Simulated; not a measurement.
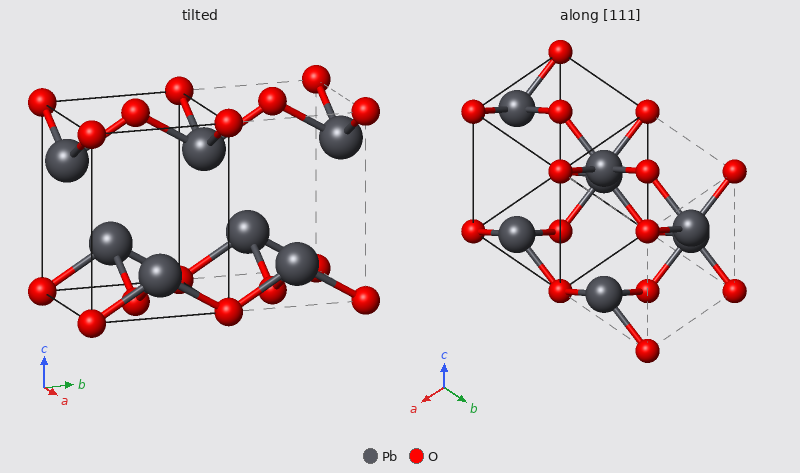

The figure gives a ball-and-stick picture of the atoms, viewed slightly off an axis and along [111]. The picture spans 1×2×1 cells, one conventional unit cell being drawn with solid lines. Cell: a = 3.987 Å, b = 3.987 Å, c = 5.322 Å, α = 90.00°, β = 90.00°, γ = 90.00°.

What is this?

- Formula: PbO.
- It takes space group P4/nmm (No. 129) on a primitive tetragonal lattice.
- There are 4 atoms in the cell: 2 Pb, 2 O.
- Around each Pb lie four O at about 2.3 Å. O is coordinated by four Pb in a distorted tetrahedral arrangement at about 2.3 Å.
- The contacts within bonding distance build PbO layers parallel to (001).

The starting point was a structure as deposited in the Crystallography Open Database. Earlier steps of the study may have refined or changed the cell and positions. A calculation with the program used it as input.

Timing: the r2SCAN single point behind this (4 atoms in its input) took 66 s of wall time on one thread of Arm Neoverse V2, with a peak memory of 0.6 GiB. The host was shared, so the time is rough. The program was a development build.
